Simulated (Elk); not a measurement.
System: antifluorite-type Li2S, space group Fm-3m (No. 225), 3 atoms in the primitive cell.

```
S Li
1.0
     0.00000    2.84450    2.84450
     2.84450    0.00000    2.84450
     2.84450    2.84450    0.00000
S Li
1 2
Direct
  0.00000 0.00000 0.00000
  0.75000 0.75000 0.75000
  0.25000 0.25000 0.25000
```

Computed with Elk 11.2.3 (patched build): LDA, all-electron APW+lo, no spin polarisation, no spin-orbit coupling, 8×8×8 k mesh.

Predict the main features of the band structure and density of states. The path is Γ–X–W–K–Γ–L–U–W–L–K.

The material is gapped. The gap along this path is 3.17 eV and indirect, from the valence-band top at Γ to the conduction-band bottom at X; the smallest direct gap is 4.08 eV, at Γ. Three bands meet at the valence-band top at Γ: it is triply degenerate (spin aside). The top valence band spans 1.8 eV and the lowest conduction band 2.9 eV. The direct gaps are 5.59 eV at K, 6.46 eV at L and 7.15 eV at W.

LDA, GGA and most meta-GGA functionals understate gaps.

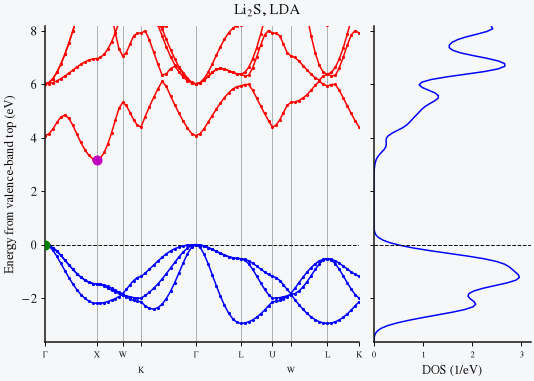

Band structure and density of states. Energies are counted from the top of the valence band. The path runs straight from each named point to the next. The DOS curve is built from the levels of the k mesh with Gaussians 0.55 eV wide, which also blur the band edges; ripples of that width can come from the mesh.

Time and hardware: the LDA band structure behind this (3 atoms in its input) took 7.5 s of wall time on 8 threads of Arm Neoverse V2. Launch command: `OMP_NUM_THREADS=8 elk`. The host was shared with other jobs.
